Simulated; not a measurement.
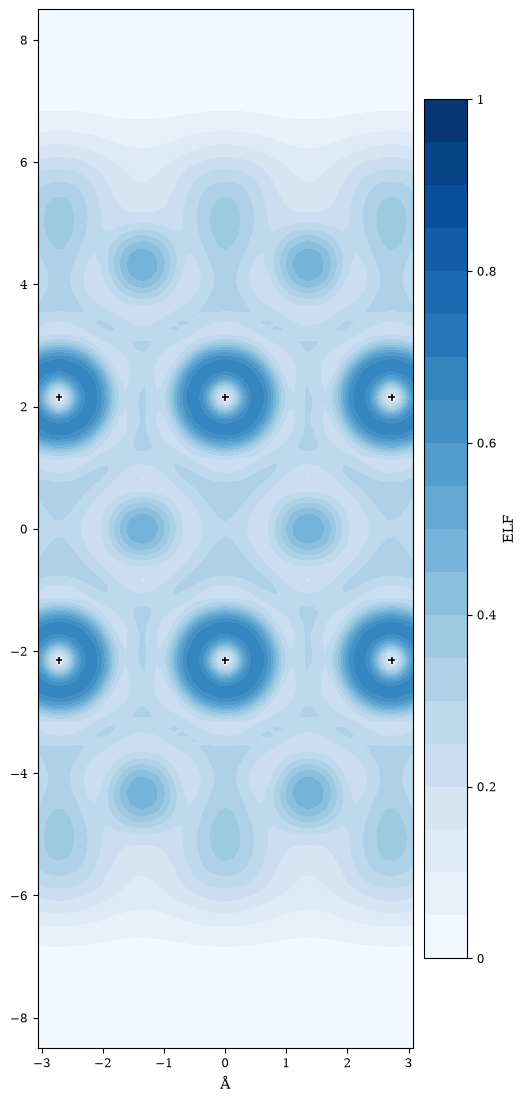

The electron localisation function on a plane through atoms (crosses mark nuclei in the plane).

Theory: DFT PBE, scalar-relativistic, plane waves, PAW.

Candidates:
A. Ba2ZrS4, a = 4.99 Å, b = 4.99 Å, c = 15.81 Å, α = 90.00°, β = 90.00°, γ = 90.00°. Space group I4/mmm; a cell that goes back to a database of computed crystals (as listed there, or changed since), not necessarily the ambient phase; started from the database_139 prototype, which need not be the ambient phase.
B. Ru (slab), a = 2.72 Å, b = 2.72 Å, c = 23.59 Å, α = 90.00°, β = 90.00°, γ = 120.00°. Not relaxed (largest force 0.7 eV/Å); computed without spin polarisation.

> Which system is this?

Candidate B: Ru on the (010) plane of the calculation cell, a cut from vacuum to vacuum, which holds Ru. Ru–Ru (2.72 Å): the ELF is about 0.30 at the midpoint.

Wall-clock times: PBE single point (5 atoms), 43 s; PBE cell relaxation (7 atoms), 4.1 min. They ran on one thread of Arm Neoverse N1. This isn't a like-for-like benchmark. The hosts were shared, and the program was a development build.
